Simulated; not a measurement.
# Energy of Al along a shift of atoms along one path

System: Al (I4mm, 8 atoms in the cell).
Method: DFT PBEsol, scalar-relativistic, plane waves, PAW, no spin polarisation.

The 7 runs differ only in the geometry, by a shift of atoms along one path in a fixed cell. The shift s is measured from run 4: Al1 moves along the Cartesian direction (1.00, 0.00, 0.00). The structure derives from a Materials Project entry.

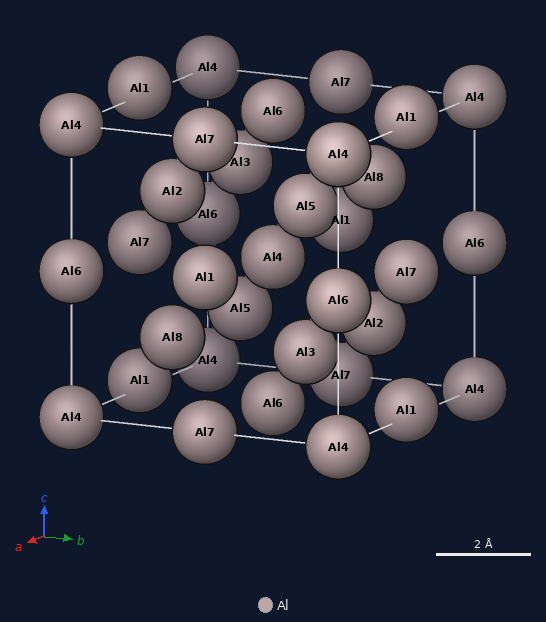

Figure 1. The structure of run 4 (spheres-only view of the cell 2 times as large as that of the calculation, set on its symmetry axes, seen slightly off an axis; atoms are numbered from 1 in the order of the input). An atom can appear more than once, as a periodic image.

## Input of run 4
```yaml
crystal:
  lattice:
    - [3.2128780077, -3.2128780077, -3.2128780077]
    - [-3.2128780077, 3.2128780077, -3.2128780077]
    - [3.2128780077, 3.2128780077, 3.2128780077]
  atoms:
    - { symbol: Al, position: [0.5280122681, 0.5, 0.0280122681] }
    - { symbol: Al, position: [0.5, 0.0, 0.0] }
    - { symbol: Al, position: [0.0, 0.5, 0.0] }
    - { symbol: Al, position: [0.0, 0.0, 0.0] }
    - { symbol: Al, position: [0.5, 0.5, 0.5] }
    - { symbol: Al, position: [0.5, 0.0, 0.5] }
    - { symbol: Al, position: [0.0, 0.5, 0.5] }
    - { symbol: Al, position: [0.0, 0.0, 0.5] }
basis:
  ecutwfc: 420
kpoints:
  mp_grid: { grid: [14, 14, 14] }
hamiltonian:
  xc: pbesol
scf:
  occupations: { method: gaussian, width: 0.15 }
output:
  forces: true
  stress: true
  eigenvalues: true
```

Command:
```bash
dft run input.yaml --threads 1 --pin off --max-ram 2560MiB --backend cpu --events-out ev --progress --plain --runs-dir out
```

Lattice vectors (Å) and fractional positions of run 4:
```
   3.212878   -3.212878   -3.212878
  -3.212878    3.212878   -3.212878
   3.212878    3.212878    3.212878
Al  0.528012  0.500000  0.028012
Al  0.500000 -0.000000  0.000000
Al -0.000000  0.500000 -0.000000
Al  0.000000  0.000000  0.000000
Al  0.500000  0.500000  0.500000
Al  0.500000 -0.000000  0.500000
Al  0.000000  0.500000  0.500000
Al  0.000000 -0.000000  0.500000
```

Run 3 differs from it as follows:
```diff
-    - { symbol: Al, position: [0.5280122681, 0.5, 0.0280122681] }
+    - { symbol: Al, position: [0.485993866, 0.5, -0.014006134] }
```

## Results, with one run withheld

```csv
run,shift s of Al1 (Å),"free energy per atom, from the lowest run given (meV)",pressure (GPa),force along the path (eV/Å)
1,−0.6300,46.00,1.71,1.982
2,−0.4500,10.82,0.59,1.158
3,−0.2700,?,?,?
4,0.0000,0.00,0.23,−0.767
5,0.1350,17.89,0.81,−1.358
6,0.1800,26.10,1.08,−1.561
7,0.2250,35.46,1.38,−1.768
```

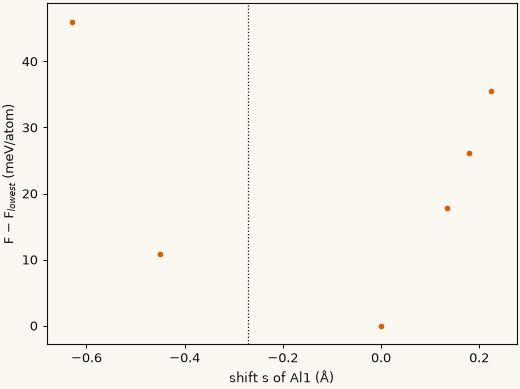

Figure 2. Free energy per atom of the runs given; the dotted line marks run 3.

What should run 3 give?

A cubic polynomial in the coordinate, fitted to the 6 runs given, misses them by at most 0.07 meV per atom. With x = s + 0.0900, it reads F = −6.6335 + 48.816 x + 269.46 x² − 2.6177 x³ (meV per atom). At run 3 it gives −6.67 meV per atom, and the run itself gives −6.46. The slope of the fit gives a force −dF/ds of 0.388 eV/Å along the path (summed over the atoms that move), and the printed forces give 0.382 eV/Å. The fit has its minimum at s = −0.1805 Å.

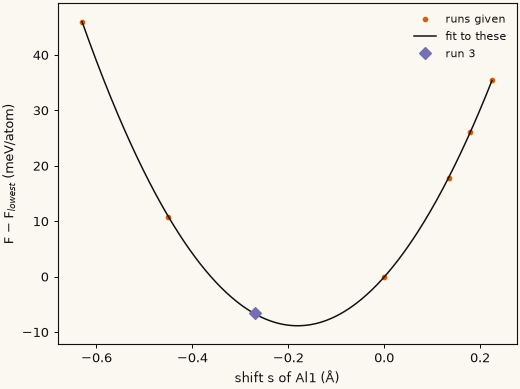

Figure 3. The fit and the withheld run.

## Output, shortened to warnings, some set-up lines, iterations and results (run 3)
```
Basis set: ecut = 420 eV, 2587 PW (Γ), exchange–correlation on 80×80×80 points (8 copies of the dense FFT grid, shifted against one another)
Symmetry: 8 space group operations
k-points: 244 of 2744 (time reversal used)
Initial density: superposition of atomic densities (neutral atoms: chi_scale 0, normalization atom), corrected by the library's trained network
[...]
SCF iter   1: F=—  HF=-4195.605180 eV  |F-HF|=—  |Δ(HF+E_count)|=         —  Δρ=5.08e-4  dr2=2.27e-4  ethr=1.77e-3  ⟨swp⟩=7.4  Hψ=29207  notcnv=0  defer=5
SCF iter   2: F=—  HF=-4195.605452 eV  |F-HF|=—  |Δ(HF+E_count)|=   2.72e-4  Δρ=3.04e-4  dr2=9.09e-5  ethr=9.45e-7  ⟨swp⟩=2.2  Hψ=9353  notcnv=0  defer=5
SCF iter   3: F=—  HF=-4195.605482 eV  |F-HF|=—  |Δ(HF+E_count)|=   3.04e-5  Δρ=2.13e-5  dr2=4.68e-7  ethr=3.79e-7  ⟨swp⟩=2.9  Hψ=7442  notcnv=0  defer=5
SCF iter   4: F=—  HF=-4195.605482 eV  |F-HF|=—  |Δ(HF+E_count)|=   5.93e-7  Δρ=1.08e-5  dr2=1.60e-7  ethr=1.95e-9  ⟨swp⟩=2.4  Hψ=7311  notcnv=0  defer=5
SCF iter   5: F=-4195.605482 eV  HF=-4195.605482 eV  |F-HF|=3.59e-9  |Δ(HF+E_count)|=   8.36e-8  Δρ=1.68e-6  dr2=4.72e-9  ethr=6.68e-10  ⟨swp⟩=2.0  Hψ=7361  notcnv=0  defer=5
SCF iter   6: F=-4195.605482 eV  HF=-4195.605482 eV  |F-HF|=1.29e-10  |Δ(HF+E_count)|=   2.77e-9  Δρ=3.43e-7  dr2=1.96e-10  ethr=1.97e-11  ⟨swp⟩=4.7  Hψ=19616  notcnv=0
SCF 1 converged in 6 iterations: F = -4195.605482 eV  dr2 = 1.96e-10
SCF converged after 6 iterations
Free energy (F): -4195.605482 eV
Harris-Foulkes:  -4195.605482 eV  (|F-HF|=1.29e-10)
Internal energy: -4195.567387 eV  (E = F + TS)
E sigma→0 (E₀):  -4195.586434 eV
Entropy (-TS):   -0.038095 eV (-4.762 meV/atom)
Fermi energy:    7.821059 eV
--- Per-component energies (eV) ---
  E_band       = 82.791854
  E_kinetic    = 181.498403
  E_local      = 77.444007  (includes V_loc(G=0)·N_el)
  E_nonlocal   = 84.356385
  E_hartree    = 0.581696
  E_xc         = -314.903636
  E_vxc        = -232.735379  (∫ρ·V_xc dr)
  E_paw        = -3637.634994  (= ΣΔE_a)
  E_vpaw       = -28.934953  (= ΣTr[D̂ρ^β])
  E_aug_tail   = -0.000019  (compensation charges beyond the density's cutoff)
  E_ewald      = -587.062342
  E_core_change = 0.153112  (= ΣΔE_core)
  E_smearing   = -0.038095  (= −TS)
  E_closure    = 0.000000  (closes the sum)
  Σ components = -4195.605482   (vs F -4195.605482, Δ=0.00e0)
--- Forces (eV/Å), atoms counted from 1 ---
  atom   1  Al     0.38191114    -0.00000000     0.00000000
  atom   2  Al    -0.08728967     0.12558994    -0.12558994
  atom   3  Al    -0.08728967     0.12558994     0.12558994
  atom   4  Al    -0.00879837     0.00000000     0.00000000
  atom   5  Al    -0.08728967    -0.12558994    -0.12558994
  atom   6  Al    -0.00879837     0.00000000     0.00000000
  atom   7  Al    -0.01515570    -0.00000000    -0.00000000
  atom   8  Al    -0.08728967    -0.12558994     0.12558994
  max |Σ_I F_I| component: 4.23e-8 eV/Å
--- Stress (GPa, compression-positive) ---
       -0.020704       0.000000      -0.000000
        0.000000       0.043490       0.000000
        0.000000       0.000000       0.043490
  P = ⅓ Tr σ = 0.0221 GPa (0.221 kbar)
```

Time and hardware: 7 timed runs behind this (PBEsol single point; inputs of 8 atoms) needed 47 to 50 s of wall time each (median 50 s), on one thread of Arm Neoverse V1. The hosts were shared with other jobs. The program was a development build.
